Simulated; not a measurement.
## NaB₁₆N₁₆ (charge +1): nudged elastic band (part 3 of 3)

Continued. System: NaB₁₆N₁₆ (defect cell, 33 atoms in the cell, total charge +1). Method: DFT PBE+D3(BJ), scalar-relativistic, plane waves, PAW, no spin polarisation; cutoff 420 eV, 2×2×2 k-mesh, Gaussian smearing of 0.02 eV. The structure derives from a Materials Project entry. It belongs to a series of runs on one base structure; here: climbing-image band for the jump of Na by 2.49 A.

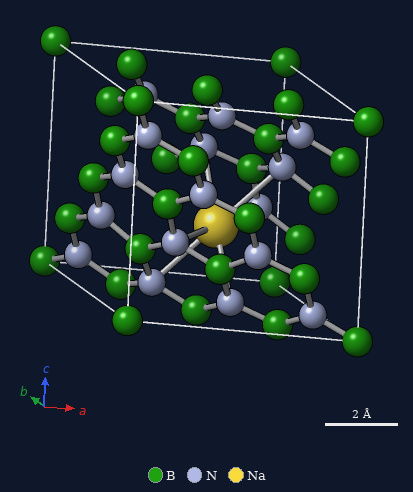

**Figure 1.** The starting structure (ball-and-stick view of the cell of the calculation, seen slightly off an axis).

### The last band as extended XYZ (Å, eV, eV/Å)
```
33
Lattice="-5.0122 2.8938 3.2949 0.0000 -5.7876 3.2949 5.0122 2.8938 3.2949" Properties=species:S:1:pos:R:3:forces:R:3 image=0 energy=-10176.37334
B     3.7581   -0.7306    6.4765    0.0009  -0.0018   0.0046
B     2.4801    1.4329    6.2869    0.0081   0.0032   0.0048
B     1.2458    3.6212    6.4798   -0.0026   0.0009  -0.0024
B    -3.7673   -0.7244    6.7014    0.0058   0.0006  -0.0003
B     0.0001    0.0009    9.8910   -0.0003  -0.0013   0.0001
B     0.0240   -1.4610    2.9843   -0.0106   0.0022   0.0104
B    -1.2542    0.7526    2.9883    0.0019  -0.0079   0.0056
B    -1.2548   -0.7232    7.1016    0.0007   0.0003   0.0051
B    -2.5119   -2.8988    6.7042    0.0027   0.0017   0.0023
B    -2.5095    1.4539    6.7025    0.0001  -0.0013   0.0027
B     1.2586    0.7275    3.1798    0.0021   0.0025   0.0027
B     1.2596   -0.7246    6.7102   -0.0051   0.0021  -0.0058
B     0.0038   -2.8991    6.7068   -0.0028   0.0017  -0.0004
B     0.0014    1.4542    6.7088   -0.0012  -0.0020  -0.0011
B    -1.2541    3.6163    6.5972    0.0012   0.0002  -0.0002
B     2.5042   -2.8930    6.5982    0.0008  -0.0002   0.0000
N    -1.2540    2.1762    3.2622    0.0004   0.0027  -0.0005
N    -2.5108   -1.4483    6.8976    0.0015  -0.0017   0.0008
N     1.2569   -2.1728    3.2578    0.0020  -0.0014  -0.0005
N     1.2497    2.1706    3.2896   -0.0008   0.0006  -0.0020
N     0.0026    0.0025    2.9988    0.0031   0.0018  -0.0062
N     0.0025   -1.4488    6.9034   -0.0008   0.0000  -0.0033
N    -1.2545    0.7278    6.9005    0.0022  -0.0006  -0.0029
N     3.7582    2.1706    3.2555   -0.0005   0.0016  -0.0006
N     2.5040   -0.0019    3.2867    0.0004  -0.0009   0.0000
N     2.5040   -1.4446    6.5866    0.0003   0.0000  -0.0024
N     1.2476    0.7211    6.5624   -0.0014  -0.0010  -0.0038
N    -3.7578    2.1708    3.2888    0.0005   0.0006  -0.0001
N     0.0002    2.8920    6.5864    0.0005  -0.0017  -0.0009
N     0.0004   -4.3385    3.2859   -0.0001   0.0014   0.0015
N    -1.2541   -2.1741    3.0017   -0.0001  -0.0026  -0.0077
N    -2.5104    0.0022    3.0058   -0.0040   0.0004  -0.0105
Na   -1.2430   -0.7234    4.9160   -0.0046  -0.0002   0.0108
33
Lattice="-5.0122 2.8938 3.2949 0.0000 -5.7876 3.2949 5.0122 2.8938 3.2949" Properties=species:S:1:pos:R:3:forces:R:3 image=1 energy=-10176.30524
B     3.7546   -0.7226    6.5197    0.0042   0.0003  -0.0117
B     2.4828    1.4412    6.4010    0.0018   0.0011  -0.0192
B     1.2447    3.6246    6.5189    0.0043   0.0022  -0.0106
B    -3.7683   -0.7197    6.6493    0.0035   0.0023   0.0090
B    -0.0034    0.0058    9.8774    0.0047   0.0026   0.0018
B     0.0164   -1.4600    2.9409    0.0099   0.0048   0.0066
B    -1.2629    0.7558    2.9397    0.0100   0.0062   0.0054
B    -1.2744   -0.7282    7.0853    0.0109   0.0099   0.0199
B    -2.5141   -2.8920    6.6487    0.0033   0.0011   0.0086
B    -2.5151    1.4575    6.6721    0.0061   0.0008   0.0096
B     1.2601    0.7353    3.0961    0.0032   0.0005   0.0219
B     1.2593   -0.7225    6.7947    0.0044   0.0050  -0.0192
B    -0.0022   -2.8950    6.6712    0.0063   0.0012   0.0053
B    -0.0028    1.4635    6.7952    0.0067  -0.0004  -0.0195
B    -1.2579    3.6217    6.6017    0.0035   0.0006   0.0008
B     2.5007   -2.8885    6.6015    0.0040   0.0033   0.0002
N    -1.2565    2.1806    3.2081    0.0027   0.0064   0.0060
N    -2.5147   -1.4442    6.8357    0.0059   0.0034   0.0100
N     1.2536   -2.1669    3.2089    0.0055   0.0015   0.0061
N     1.2457    2.1765    3.2456    0.0052   0.0034   0.0115
N     0.0035    0.0097    2.8932    0.0025   0.0036   0.0257
N    -0.0056   -1.4521    6.9238    0.0053   0.0030   0.0029
N    -1.2671    0.7329    6.9249    0.0040   0.0040   0.0016
N     3.7539    2.1751    3.2551    0.0052   0.0031  -0.0019
N     2.5010    0.0023    3.2463    0.0050   0.0043   0.0102
N     2.5024   -1.4399    6.6474    0.0035   0.0029  -0.0112
N     1.2463    0.7273    6.6751    0.0042   0.0027  -0.0205
N    -3.7614    2.1759    3.2631    0.0042   0.0040   0.0037
N    -0.0025    2.8987    6.6473    0.0043   0.0031  -0.0111
N    -0.0030   -4.3338    3.2637    0.0054   0.0022   0.0041
N    -1.2578   -2.1648    3.0630    0.0045   0.0022  -0.0124
N    -2.5105    0.0048    3.0619    0.0031   0.0036  -0.0119
Na   -0.9036   -0.5102    4.9269   -0.1571  -0.0946  -0.0218
33
Lattice="-5.0122 2.8938 3.2949 0.0000 -5.7876 3.2949 5.0122 2.8938 3.2949" Properties=species:S:1:pos:R:3:forces:R:3 image=2 energy=-10176.23697
B     3.7501   -0.7160    6.5424    0.0000  -0.0001  -0.0021
B     2.4842    1.4494    6.4628    0.0027   0.0005   0.0019
B     1.2419    3.6283    6.5423    0.0002  -0.0007  -0.0017
B    -3.7739   -0.7150    6.6278   -0.0008   0.0006  -0.0009
B    -0.0092    0.0098    9.8739    0.0001   0.0005   0.0010
B     0.0027   -1.4579    2.9270   -0.0005   0.0011   0.0031
B    -1.2743    0.7539    2.9271    0.0013  -0.0015   0.0009
B    -1.2896   -0.7294    7.0402   -0.0013  -0.0009  -0.0002
B    -2.5192   -2.8881    6.6277    0.0004  -0.0011   0.0007
B    -2.5217    1.4602    6.6467   -0.0015  -0.0002   0.0003
B     1.2582    0.7415    3.0359   -0.0004  -0.0014   0.0025
B     1.2579   -0.7230    6.8450    0.0007  -0.0004  -0.0012
B    -0.0094   -2.8913    6.6468    0.0004  -0.0022  -0.0006
B    -0.0103    1.4735    6.8449    0.0015  -0.0007   0.0014
B    -1.2639    3.6272    6.6020    0.0002  -0.0009  -0.0004
B     2.4962   -2.8855    6.6019   -0.0002   0.0009   0.0009
N    -1.2615    2.1810    3.1921   -0.0011   0.0031  -0.0002
N    -2.5239   -1.4421    6.8054    0.0011   0.0001   0.0003
N     1.2451   -2.1604    3.1919    0.0018  -0.0011   0.0000
N     1.2401    2.1804    3.2181   -0.0003   0.0017  -0.0008
N    -0.0017    0.0141    2.8292   -0.0010   0.0007  -0.0026
N    -0.0132   -1.4525    6.9220    0.0005  -0.0004   0.0014
N    -1.2776    0.7375    6.9222   -0.0004   0.0018  -0.0008
N     3.7481    2.1791    3.2566    0.0002   0.0000  -0.0010
N     2.4953    0.0064    3.2181    0.0007   0.0001  -0.0008
N     2.4987   -1.4371    6.6798   -0.0005  -0.0005   0.0018
N     1.2406    0.7313    6.7289   -0.0023   0.0002  -0.0004
N    -3.7672    2.1793    3.2543   -0.0003   0.0006  -0.0006
N    -0.0083    2.9051    6.6797   -0.0003   0.0005   0.0015
N    -0.0093   -4.3295    3.2543    0.0003  -0.0006   0.0002
N    -1.2638   -2.1591    3.0934   -0.0014   0.0004  -0.0003
N    -2.5148    0.0077    3.0934   -0.0006  -0.0003   0.0004
Na   -0.4895   -0.2675    4.9692    0.0010   0.0003  -0.0034
33
Lattice="-5.0122 2.8938 3.2949 0.0000 -5.7876 3.2949 5.0122 2.8938 3.2949" Properties=species:S:1:pos:R:3:forces:R:3 image=3 energy=-10176.25100
B     3.7438   -0.7102    6.5853   -0.0044  -0.0003  -0.0007
B     2.4882    1.4606    6.5716    0.0062   0.0010   0.0046
B     1.2361    3.6329    6.5840   -0.0024   0.0005  -0.0007
B    -3.7805   -0.7103    6.5900    0.0003   0.0014   0.0008
B    -0.0182    0.0136    9.8707   -0.0006  -0.0024   0.0117
B    -0.0176   -1.4543    2.9383   -0.0017   0.0065   0.0148
B    -1.2882    0.7491    2.9525    0.0050  -0.0130   0.0135
B    -1.2956   -0.7236    6.9352    0.0073   0.0018  -0.0063
B    -2.5262   -2.8830    6.5988    0.0007   0.0017  -0.0013
B    -2.5257    1.4611    6.5820   -0.0009  -0.0015   0.0093
B     1.2518    0.7483    2.9595   -0.0014  -0.0061   0.0100
B     1.2583   -0.7230    6.9250   -0.0036  -0.0016  -0.0081
B    -0.0183   -2.8839    6.6052    0.0009  -0.0012  -0.0013
B    -0.0182    1.4857    6.9046    0.0042  -0.0080  -0.0075
B    -1.2725    3.6329    6.5882   -0.0023   0.0039  -0.0030
B     2.4894   -2.8829    6.5984    0.0010   0.0005  -0.0045
N    -1.2689    2.1840    3.1752   -0.0001   0.0009  -0.0038
N    -2.5308   -1.4367    6.7380   -0.0017  -0.0016  -0.0014
N     1.2360   -2.1549    3.1583    0.0029  -0.0021  -0.0042
N     1.2323    2.1838    3.1777   -0.0031   0.0018  -0.0048
N    -0.0177    0.0150    2.8002   -0.0003   0.0043  -0.0029
N    -0.0185   -1.4472    6.8871   -0.0018   0.0051  -0.0080
N    -1.2817    0.7419    6.8625   -0.0078   0.0013  -0.0013
N     3.7394    2.1831    3.2525    0.0012  -0.0020  -0.0017
N     2.4866    0.0113    3.1648    0.0035  -0.0028  -0.0055
N     2.4939   -1.4363    6.7313    0.0021   0.0010   0.0017
N     1.2442    0.7416    6.8506   -0.0005   0.0021   0.0063
N    -3.7759    2.1830    3.2517   -0.0005  -0.0007  -0.0046
N    -0.0181    2.9130    6.7172    0.0009  -0.0020   0.0064
N    -0.0182   -4.3255    3.2494    0.0015  -0.0018  -0.0053
N    -1.2725   -2.1549    3.1524   -0.0027  -0.0042  -0.0016
N    -2.5230    0.0112    3.1568   -0.0054   0.0030  -0.0037
Na   -0.0413   -0.0520    4.9881    0.0034   0.0143   0.0032
33
Lattice="-5.0122 2.8938 3.2949 0.0000 -5.7876 3.2949 5.0122 2.8938 3.2949" Properties=species:S:1:pos:R:3:forces:R:3 image=4 energy=-10176.23933
B     3.7480   -0.7147    6.6021    0.0005   0.0011   0.0013
B     2.4991    1.4584    6.6373   -0.0035  -0.0036   0.0010
B     1.2420    3.6301    6.6208   -0.0008  -0.0013  -0.0021
B    -3.7732   -0.7146    6.6006   -0.0037  -0.0018   0.0029
B    -0.0127    0.0078    9.8728    0.0008  -0.0002   0.0058
B    -0.0129   -1.4567    3.0176    0.0005  -0.0026   0.0065
B    -1.2886    0.7337    2.9292    0.0042  -0.0019   0.0047
B    -1.2828   -0.7248    6.8612    0.0038   0.0011  -0.0011
B    -2.5204   -2.8860    6.5515   -0.0023   0.0014  -0.0008
B    -2.5242    1.4582    6.6338    0.0012  -0.0028  -0.0001
B     1.2630    0.7337    2.9269   -0.0030  -0.0009   0.0012
B     1.2576   -0.7249    6.8639   -0.0023  -0.0011  -0.0016
B    -0.0127   -2.8755    6.4876    0.0012  -0.0069  -0.0042
B    -0.0130    1.4868    7.0175    0.0072  -0.0044  -0.0095
B    -1.2674    3.6300    6.6192   -0.0010  -0.0005  -0.0022
B     2.4951   -2.8859    6.5512   -0.0003   0.0002  -0.0028
N    -1.2634    2.1784    3.1061   -0.0019   0.0057   0.0055
N    -2.5207   -1.4414    6.6903    0.0010   0.0029   0.0021
N     1.2423   -2.1595    3.2074    0.0016   0.0025  -0.0058
N     1.2381    2.1784    3.1050    0.0008   0.0062   0.0074
N    -0.0130    0.0002    2.8167    0.0026   0.0060  -0.0032
N    -0.0126   -1.4382    6.7542   -0.0002  -0.0004   0.0123
N    -1.2771    0.7420    6.9122   -0.0042   0.0022  -0.0022
N     3.7452    2.1775    3.2516   -0.0001   0.0019  -0.0004
N     2.4932    0.0066    3.1846    0.0006   0.0012  -0.0013
N     2.4953   -1.4415    6.6920    0.0008   0.0030   0.0030
N     1.2520    0.7421    6.9160   -0.0014   0.0033  -0.0047
N    -3.7705    2.1775    3.2526    0.0002   0.0016  -0.0019
N    -0.0128    2.9117    6.7916   -0.0002   0.0038  -0.0012
N    -0.0127   -4.3308    3.2570    0.0011   0.0015  -0.0049
N    -1.2676   -2.1596    3.2096   -0.0015   0.0027  -0.0065
N    -2.5187    0.0066    3.1873    0.0021   0.0021  -0.0023
Na   -0.0059    0.4303    4.9757   -0.0038  -0.0217   0.0053
33
Lattice="-5.0122 2.8938 3.2949 0.0000 -5.7876 3.2949 5.0122 2.8938 3.2949" Properties=species:S:1:pos:R:3:forces:R:3 image=5 energy=-10176.29110
B     3.7526   -0.7196    6.6007    0.0015  -0.0039   0.0044
B     2.5067    1.4516    6.6663    0.0025  -0.0054   0.0188
B     1.2481    3.6254    6.6444    0.0025  -0.0057   0.0125
B    -3.7646   -0.7195    6.6011   -0.0001  -0.0062  -0.0034
B    -0.0060    0.0022    9.8770    0.0018  -0.0052  -0.0026
B    -0.0060   -1.4582    3.0826   -0.0003  -0.0016   0.0417
B    -1.2853    0.7188    2.9369    0.0010  -0.0064   0.0082
B    -1.2686   -0.7272    6.8034    0.0012  -0.0024  -0.0244
B    -2.5154   -2.8885    6.5247   -0.0018  -0.0038  -0.0084
B    -2.5188    1.4518    6.6670    0.0002  -0.0114  -0.0036
B     1.2732    0.7189    2.9366   -0.0012  -0.0085   0.0012
B     1.2566   -0.7271    6.8033   -0.0040  -0.0049  -0.0176
B    -0.0060   -2.8704    6.4168   -0.0018   0.0001  -0.0431
B    -0.0060    1.4719    7.0811    0.0005  -0.0053   0.0185
B    -1.2602    3.6254    6.6446   -0.0009  -0.0065   0.0019
B     2.5035   -2.8884    6.5238    0.0003  -0.0047  -0.0023
N    -1.2582    2.1732    3.0711    0.0016  -0.0037  -0.0067
N    -2.5110   -1.4452    6.6535    0.0024  -0.0050  -0.0085
N     1.2495   -2.1652    3.2388    0.0037  -0.0035   0.0113
N     1.2462    2.1733    3.0704   -0.0001  -0.0046  -0.0065
N    -0.0061   -0.0062    2.8811    0.0022  -0.0076   0.0146
N    -0.0060   -1.4409    6.6866    0.0023  -0.0053  -0.0167
N    -1.2680    0.7339    6.9250    0.0006  -0.0073   0.0079
N     3.7523    2.1718    3.2617   -0.0010  -0.0061   0.0032
N     2.5039   -0.0001    3.2033    0.0017  -0.0040   0.0131
N     2.4990   -1.4452    6.6535   -0.0026  -0.0057  -0.0163
N     1.2562    0.7339    6.9259   -0.0035  -0.0083  -0.0038
N    -3.7643    2.1718    3.2622    0.0002  -0.0053   0.0016
N    -0.0060    2.9023    6.8297   -0.0009  -0.0072   0.0134
N    -0.0060   -4.3364    3.2547    0.0000  -0.0047  -0.0010
N    -1.2615   -2.1652    3.2393   -0.0025  -0.0053   0.0000
N    -2.5159    0.0000    3.2041   -0.0024  -0.0075   0.0000
Na   -0.0045    0.9756    4.9317   -0.0031   0.1731  -0.0075
33
Lattice="-5.0122 2.8938 3.2949 0.0000 -5.7876 3.2949 5.0122 2.8938 3.2949" Properties=species:S:1:pos:R:3:forces:R:3 image=6 energy=-10176.37334
B     3.7589   -0.7221    6.5972   -0.0004  -0.0012  -0.0002
B     2.5139    1.4464    6.7025   -0.0012   0.0006   0.0027
B     1.2563    3.6248    6.7014   -0.0023  -0.0053  -0.0003
B    -3.7575   -0.7222    6.5982   -0.0005  -0.0006   0.0000
B     0.0008   -0.0005    9.8910   -0.0009   0.0009   0.0001
B     0.0007   -1.4538    3.1798    0.0011  -0.0031   0.0027
B    -1.2773    0.7097    2.9843    0.0072   0.0080   0.0104
B    -1.2573   -0.7285    6.7102    0.0043   0.0033  -0.0058
B    -2.5118   -2.8893    6.4765   -0.0020   0.0001   0.0046
B    -2.5126    1.4462    6.7068    0.0029   0.0015  -0.0004
B     1.2789    0.7099    2.9883   -0.0078   0.0023   0.0056
B     1.2587   -0.7283    6.7088   -0.0011   0.0020  -0.0011
B     0.0009   -2.8643    6.2869   -0.0012  -0.0086   0.0048
B     0.0011    1.4482    7.1016   -0.0001  -0.0008   0.0051
B    -1.2545    3.6248    6.7042    0.0002  -0.0032   0.0023
B     2.5132   -2.8895    6.4798    0.0020   0.0018  -0.0024
N    -1.2557    2.1732    3.0017   -0.0023   0.0014  -0.0076
N    -2.5031   -1.4462    6.5866   -0.0002  -0.0002  -0.0024
N     1.2550   -2.1676    3.2896    0.0009   0.0004  -0.0020
N     1.2572    2.1730    3.0058    0.0023   0.0032  -0.0105
N     0.0009   -0.0035    2.9988    0.0000  -0.0036  -0.0062
N     0.0007   -1.4410    6.5624   -0.0001   0.0018  -0.0038
N    -1.2560    0.7222    6.9034    0.0004   0.0007  -0.0033
N     3.7589    2.1689    3.2888    0.0003  -0.0007  -0.0001
N     2.5116   -0.0022    3.2622    0.0022  -0.0017  -0.0005
N     2.5045   -1.4462    6.5864   -0.0017   0.0005  -0.0009
N     1.2575    0.7225    6.9005   -0.0017  -0.0015  -0.0029
N    -3.7574    2.1689    3.2859    0.0013  -0.0006   0.0015
N     0.0011    2.8986    6.8976   -0.0022  -0.0004   0.0008
N     0.0007   -4.3400    3.2555    0.0016  -0.0003  -0.0006
N    -1.2537   -2.1676    3.2867   -0.0010   0.0001   0.0000
N    -2.5101   -0.0021    3.2578   -0.0023  -0.0010  -0.0005
Na   -0.0050    1.4382    4.9160    0.0022   0.0041   0.0108
```

Run time: a run of the PBE+D3(BJ) path search behind this (33 atoms in its input) took 6.5 min of wall time on 4 threads of Arm Neoverse V1, with a peak memory of 1.4 GiB. The command was `dft run input.yaml --threads 4 --pin off --max-ram 8192MiB --backend cpu --events-out ev --progress --plain --runs-dir out`. The host was shared with other jobs. The program was a development build.
